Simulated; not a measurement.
**Run report: CoPd₃, band-structure calculation (part 2 of 2)**

CoPd₃ (P6₃/mmc, 8 atoms in the cell); DFT PBEsol, scalar-relativistic, plane waves, PAW, spin-polarised; cutoff 420 eV, 12×12×8 k-mesh, Gaussian smearing of 0.1 eV, collinear spins. The structure comes from a database or a generator, so it may or may not be a known phase.

Geometry of the input (Å; fractional positions):
```
5.4967  0.0000  0.0000
-2.7484  4.7603  0.0000
0.0000  0.0000  4.4385
Co 0.6667  0.3333  0.2500
Co 0.3333  0.6667  0.7500
Pd 0.3397  0.1698  0.7500
Pd 0.8302  0.1698  0.7500
Pd 0.8302  0.6603  0.7500
Pd 0.6603  0.8302  0.2500
Pd 0.1698  0.8302  0.2500
Pd 0.1698  0.3397  0.2500
```

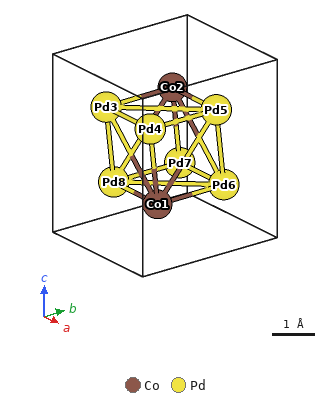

The structure as given in the input (ball-and-stick view of the cell of the calculation, seen slightly off an axis; atoms are numbered from 1 in the order of the input).

**Output, continued**
```
  k-point 0 ↑: bands = ["-77.7785", "-75.2743", "-65.7555", "-65.7211", "-65.7211", "-65.7008", "-65.6774", "-65.6774", "-41.1744", "-41.1663", "-41.1663", "-38.7286", "-38.7152", "-38.7152", "-31.6670", "-31.6307", "-31.5827", "-31.5380", "-31.5380", "-31.5350", "-31.5350", "-31.5204", "-31.5204", "-31.4328", "-31.3724", "-31.3724", "-31.3429", "-31.3429", "-31.3390", "-31.3275", "-31.3025", "-31.3025", "10.8577", "13.0396", "13.2888", "13.4811", "13.4811", "13.4828", "13.5183", "13.8755", "13.8755", "13.9874", "13.9874", "15.3908", "15.5163", "15.5163", "15.6341", "15.6531", "15.6813", "15.6813", "15.9434", "15.9434", "16.0921", "16.0921", "16.1536", "16.1536", "16.1868", "16.5022", "16.5022", "16.9469", "16.9469", "17.3782", "17.6854", "17.6854", "17.7304", "17.7304", "18.2848", "18.4302", "18.5349", "18.8005", "18.8005", "18.8401", "18.8401", "18.9664", "20.2845", "20.4887", "20.4887", "21.9513", "22.3739", "22.3739", "24.9657", "27.2906", "27.5031", "27.5031", "27.6143", "28.0553", "28.0553", "30.1704", "30.9005", "30.9005", "31.1887"]
  k-point 1 ↑: bands = ["-77.7785", "-75.2743", "-65.7545", "-65.7208", "-65.7208", "-65.7017", "-65.6777", "-65.6777", "-41.1744", "-41.1663", "-41.1663", "-38.7285", "-38.7152", "-38.7152", "-31.6670", "-31.6308", "-31.5743", "-31.5687", "-31.5687", "-31.5279", "-31.5279", "-31.4989", "-31.4989", "-31.4291", "-31.3715", "-31.3715", "-31.3477", "-31.3412", "-31.3412", "-31.3314", "-31.3027", "-31.3027", "10.9993", "12.9273", "13.2643", "13.3873", "13.4995", "13.4995", "13.6376", "13.6376", "13.8808", "14.3338", "14.3338", "15.1393", "15.2186", "15.2186", "15.4790", "15.5882", "15.5882", "15.6402", "15.8032", "15.8032", "16.1245", "16.1245", "16.4019", "16.4019", "16.5264", "16.6608", "16.6608", "17.1863", "17.1863", "17.5854", "17.6569", "17.6569", "17.7522", "17.7522", "18.1779", "18.3753", "18.3918", "18.5289", "18.7375", "18.7375", "18.8465", "18.8465", "20.1792", "20.3321", "20.3321", "21.8813", "22.2562", "22.2562", "25.7672", "26.7802", "27.1704", "27.1704", "27.3080", "27.4834", "27.4834", "30.8099", "30.8099", "30.9301", "32.0294"]
  k-point 2 ↑: bands = ["-77.7785", "-75.2743", "-65.7520", "-65.7200", "-65.7200", "-65.7043", "-65.6784", "-65.6784", "-41.1743", "-41.1663", "-41.1663", "-38.7285", "-38.7152", "-38.7152", "-31.6666", "-31.6308", "-31.5916", "-31.5916", "-31.5512", "-31.5454", "-31.5454", "-31.4621", "-31.4621", "-31.4185", "-31.3721", "-31.3702", "-31.3702", "-31.3421", "-31.3378", "-31.3378", "-31.3035", "-31.3035", "11.4074", "12.7844", "13.2713", "13.3574", "13.3998", "13.3998", "13.6919", "13.6919", "14.2852", "14.5772", "14.5772", "14.6118", "14.7075", "14.7075", "15.5614", "15.5614", "15.5717", "15.7372", "15.8847", "15.8847", "16.2458", "16.2458", "16.3900", "16.3900", "16.7285", "17.0266", "17.0266", "17.1484", "17.4122", "17.4122", "17.6241", "17.6241", "17.7913", "18.0473", "18.0473", "18.2335", "18.3909", "18.5114", "18.6374", "18.6374", "18.8527", "18.8527", "19.9169", "19.9169", "19.9306", "21.6470", "21.8823", "21.8823", "26.0232", "26.5233", "26.5340", "26.5340", "26.6424", "26.6424", "27.7556", "31.3536", "31.3536", "32.3956", "32.9449"]
  k-point 94 ↓: bands = ["-77.7785", "-75.2742", "-65.7371", "-65.7298", "-65.7190", "-65.6977", "-65.6903", "-65.6795", "-41.1743", "-41.1662", "-41.1662", "-38.7283", "-38.7149", "-38.7149", "-31.5994", "-31.5781", "-31.5711", "-31.5507", "-31.5451", "-31.5425", "-31.4757", "-31.4751", "-31.4731", "-31.4309", "-31.4304", "-31.4109", "-31.3845", "-31.3770", "-31.3752", "-31.3411", "-31.3268", "-31.3240", "13.6431", "13.7326", "13.7392", "13.7844", "14.0324", "14.1459", "14.3462", "14.6118", "14.6195", "14.6837", "14.7394", "14.7404", "14.8948", "14.9137", "15.1042", "15.1156", "15.1285", "15.1849", "15.3122", "15.4575", "15.4831", "15.7847", "15.9718", "16.0176", "16.1608", "16.3001", "16.3259", "16.3899", "16.7290", "16.7594", "16.9963", "17.1258", "17.7049", "17.7138", "18.0268", "18.0441", "18.0604", "18.0645", "18.1108", "18.4639", "18.8855", "18.8899", "18.9051", "18.9469", "19.0401", "19.1677", "24.4238", "24.5636", "26.2113", "26.3267", "26.9257", "27.0096", "31.8178", "31.9601", "31.9687", "32.0593", "32.2784", "32.3525", "32.4226"]
--- Löwdin populations: 8 sites ---
  site symbol       q [e]    m [muB]
     0     Co     17.1728     2.1237
     1     Co     17.1729    -2.1236
     2     Pd     17.3894     0.0474
     3     Pd     17.3894     0.0474
     4     Pd     17.3894     0.0474
     5     Pd     17.3894    -0.0474
     6     Pd     17.3894    -0.0474
     7     Pd     17.3894    -0.0474
  spilling = 0.023365 (of n_electrons = 142.000000)
--- Bader charges: 8 sites ---
  site symbol  charge [e]  shift [e]    m [muB]
     0     Co      0.4928     0.0009     2.1786
     1     Co      0.4928     0.0009    -2.1786
     2     Pd     -0.1643     0.0003     0.0489
     3     Pd     -0.1643     0.0003     0.0489
     4     Pd     -0.1642     0.0003     0.0489
     5     Pd     -0.1643     0.0003    -0.0489
     6     Pd     -0.1643     0.0003    -0.0489
     7     Pd     -0.1643     0.0003    -0.0489
  estimated error of the sums over rays = 3.3e-4 e
```

**File populations.tsv**
```
# site	symbol	l	j	q_up	q_dn
# orbitals = lowdin
# n_electrons = 142.000000
# spilling = 0.023365
0	Co	0_3S	-	0.999288	0.999364
0	Co	0_4S	-	0.743753	0.747497
0	Co	1_3P	-	2.999815	2.999774
0	Co	2_3D	-	4.905383	2.777910
1	Co	0_3S	-	0.999364	0.999288
1	Co	0_4S	-	0.747497	0.743753
1	Co	1_3P	-	2.999774	2.999815
1	Co	2_3D	-	2.777997	4.905385
2	Pd	0_4S	-	0.998589	0.998594
2	Pd	1_4P	-	2.999030	2.999003
2	Pd	2_4D	-	4.720786	4.673422
3	Pd	0_4S	-	0.998589	0.998594
3	Pd	1_4P	-	2.999030	2.999003
3	Pd	2_4D	-	4.720786	4.673422
4	Pd	0_4S	-	0.998589	0.998594
4	Pd	1_4P	-	2.999030	2.999003
4	Pd	2_4D	-	4.720786	4.673422
5	Pd	0_4S	-	0.998594	0.998589
5	Pd	1_4P	-	2.999003	2.999030
5	Pd	2_4D	-	4.673424	4.720785
6	Pd	0_4S	-	0.998594	0.998589
6	Pd	1_4P	-	2.999003	2.999030
6	Pd	2_4D	-	4.673424	4.720785
7	Pd	0_4S	-	0.998594	0.998589
7	Pd	1_4P	-	2.999003	2.999030
7	Pd	2_4D	-	4.673424	4.720785
```

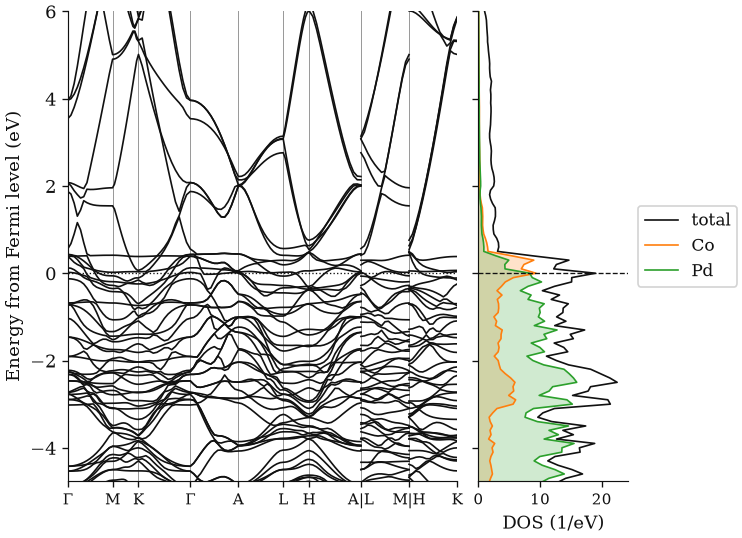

Band structure along Γ–M–K–Γ–A–L–H–A|L–M|H–K and density of states (projected on Löwdin-orthogonalised atomic shells), with energies from the Fermi level. Bands cross the Fermi level: a metal at this level of theory.

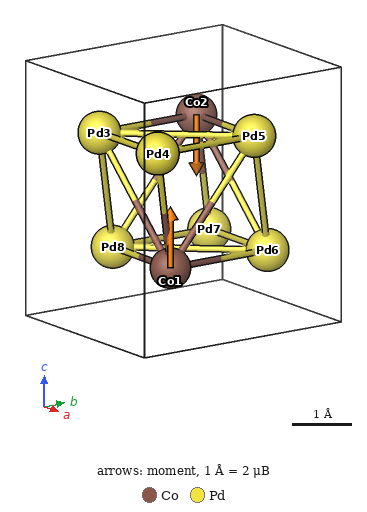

Magnetic moments of the sites as orange arrows (ball-and-stick view of the cell of the calculation, seen slightly off an axis; atoms are numbered from 1 in the order of the input); small moments hardly show. The run is collinear, so the axis drawn is arbitrary. Site moments: Co1 (2.17 μB); Co2 (−2.17 μB). They are counted near the atoms and needn't add up to the moment of the cell.

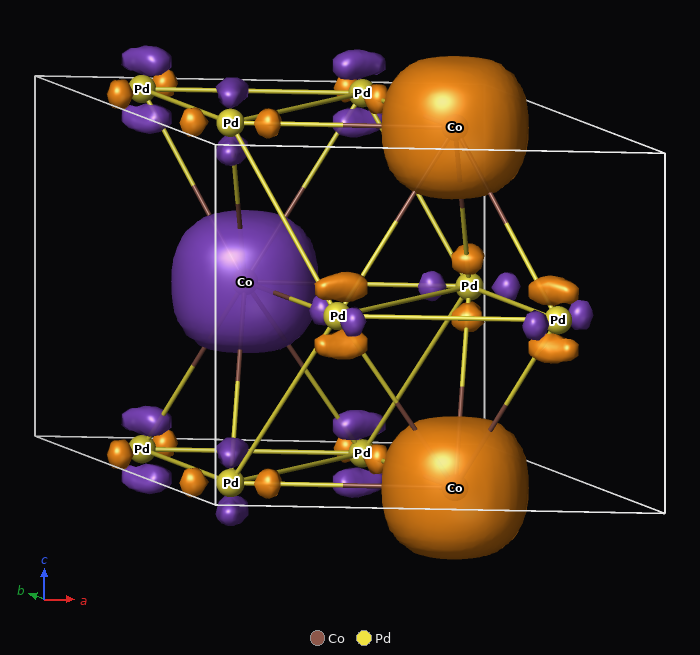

Isosurfaces of the spin density (up minus down) at +0.08 (orange) and −0.08 e/Å³ (purple), seen slightly off an axis. Sticks mark near contacts. The outline is the cell set on symmetry axes of the magnetic structure. The cell of the calculation (8 atoms) carries 0.0 μB net. The fields are those of the smooth PAW valence density.

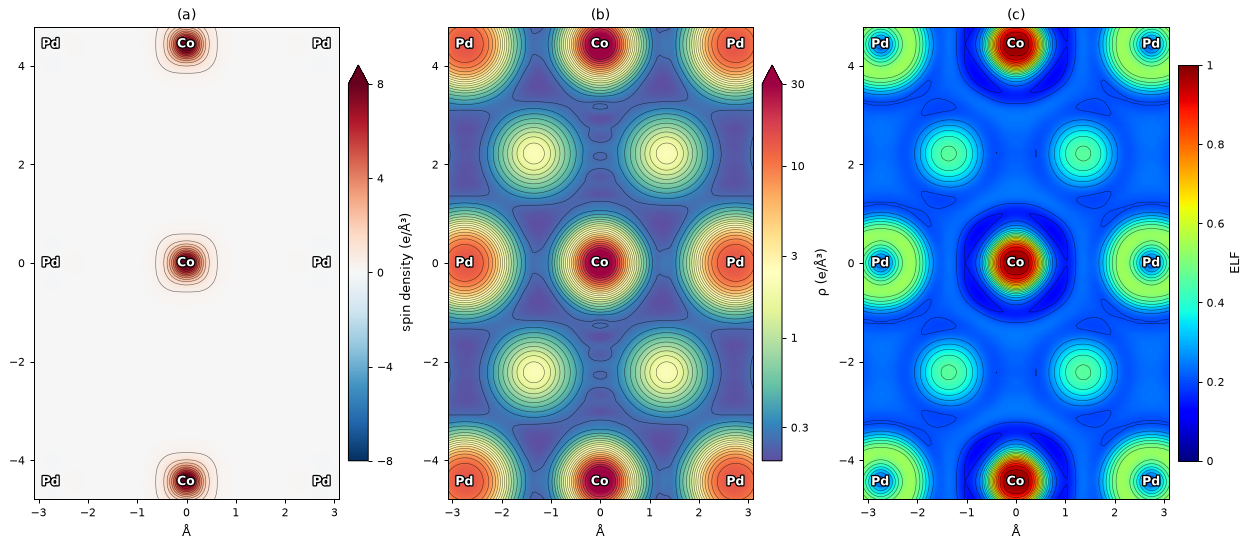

(a) spin density (up minus down); (b) valence electron density; (c) electron localisation function on the (100) plane of the conventional cell of the magnetic structure. Away from the nuclei the density in this plane falls to 0.19 e/Å³ at its lowest. The strong features right at Co and Pd lie inside the PAW spheres (semicore, d or f shells) and say nothing about bonding. The cell of the calculation (8 atoms) carries 0.0 μB net.

**Key numbers**

- outcome: converged
- space group (tolerance 0.01 Å): P6₃/mmc (194)
- electrons treated: 142
- free energy: −51624.9508 eV
- Fermi energy: 18.410 eV
- gap on the k-point mesh: none (metallic)
- net moment of the cell: 0.00 μB
- integrated absolute moment: 5.10 μB
- pressure: −9.06 GPa
- largest force (length of the vector): 0.019 eV/Å
- hardware: 4 threads of Arm Neoverse V1, 24 GiB of memory available, shared host
- wall time: 5.6 min (CPU time 22 min)
- peak memory: 1.8 GiB

**Notes**

The electronic state found may not be the lowest one. The program warns: another magnetic order may lie lower. The cell is under a tension of 9.1 GPa at this level, so it is not at its volume of zero pressure.
